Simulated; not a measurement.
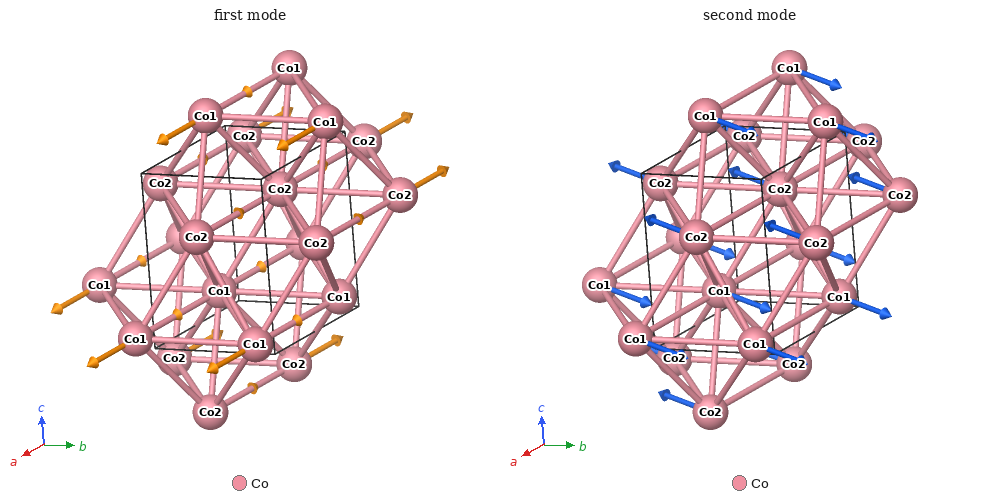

The system is Co (P6_3/mmc, No. 194; 2 atoms in the cell); the picture shows the reference structure; its two panels give the patterns of the first and the second mode as arrows. The energy is mapped over two normal modes frozen in (zone-centre modes of the 2-atom cell of this scan). Coordinates scanned: (1) amplitude of mode 4 (149 cm⁻¹), largest displacement; (2) amplitude of mode 5 (149 cm⁻¹), largest displacement. Nothing is relaxed (the cell and all other modes fixed). Grid: 7 × 7 points; 28 points were computed and 21 follow by symmetry. Points are written as (first, second). Energies: meV per cell, counted from the lowest grid point. The electronic state followed may not be the lowest one. All numbers below come from DFT PBE, scalar-relativistic, plane waves, PAW. Settings: cutoff 520 eV, k-mesh 21×21×12 in the order of the run's cell vectors, gaussian smearing 0.15 eV, spin-polarised.

Its coordinates:

```
CELL_PARAMETERS angstrom
2.49328 0.00000 0.00000
-1.24664 2.15925 0.00000
0.00000 0.00000 4.03239
ATOMIC_POSITIONS crystal
Co 0.66667 0.33333 0.25000
Co 0.33333 0.66667 0.75000
```

The input of one point:

```yaml
crystal:
  lattice:
    - [2.4932834166, 0.0, 0.0]
    - [-1.2466417083, 2.1592467776, 0.0]
    - [0.0, 0.0, 4.032393027]
  atoms:
    - { symbol: Co, position: [0.6666666667, 0.3333333333, 0.2500041232], spin: 1.86 }
    - { symbol: Co, position: [0.3333333333, 0.6666666667, 0.7499958768], spin: 1.86 }
basis:
  ecutwfc: 520.0
kpoints:
  mp_grid: { grid: [21, 21, 12] }
hamiltonian:
  xc: pbe
  pseudopotentials: { kind: paw, paw: { folder: soft_1 } }
scf:
  occupations: { method: gaussian, width: 0.15 }
output:
  forces: true
  stress: true
  eigenvalues: true
  populations: true
  write_density: true
  write_potential: true
  elf: true
  volumetric_format: npy
magnetization:
  spin_polarized: true
```

Range: amplitude of mode 4 (149 cm⁻¹), largest displacement from −0.250 to 0.250 Å; amplitude of mode 5 (149 cm⁻¹), largest displacement from −0.250 to 0.250 Å.

Predict the map.

The lowest grid point is at (0.000 Å, 0.000 Å). It is the only kind of minimum in the scanned range. The highest grid point, (−0.250 Å, 0.250 Å), lies 637 meV above the lowest.

| second ↓, first → | −0.250 | −0.167 | −0.083 | 0.000 | 0.083 | 0.167 | 0.250 |
| --- | --- | --- | --- | --- | --- | --- | --- |
| 0.250 | 637 | 388 | 248 | 203 | 248 | 388 | 637 |
| 0.167 | 513 | 287 | 154 | 112 | 154 | 287 | 513 |
| 0.083 | 371 | 186 | 70 | 32 | 70 | 186 | 371 |
| 0.000 | 269 | 129 | 33 | 0 | 33 | 129 | 269 |
| −0.083 | 229 | 134 | 62 | 35 | 62 | 134 | 229 |
| −0.167 | 251 | 203 | 164 | 147 | 164 | 203 | 251 |
| −0.250 | 319 | 338 | 346 | 349 | 346 | 338 | 319 |

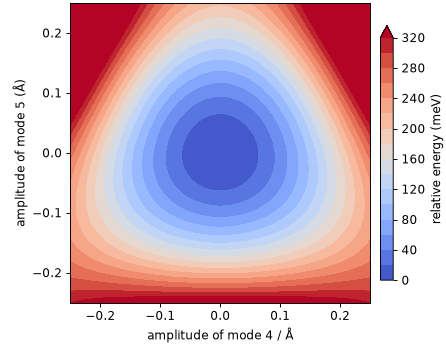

In the figure: filled contours, one colour for all values above the top of the scale. Between grid points the surface is interpolated.

Time for the 28 points that were run: 18 min on 2 threads of Intel(R) Xeon(R) 6975P-C (Granite Rapids), on a shared host.
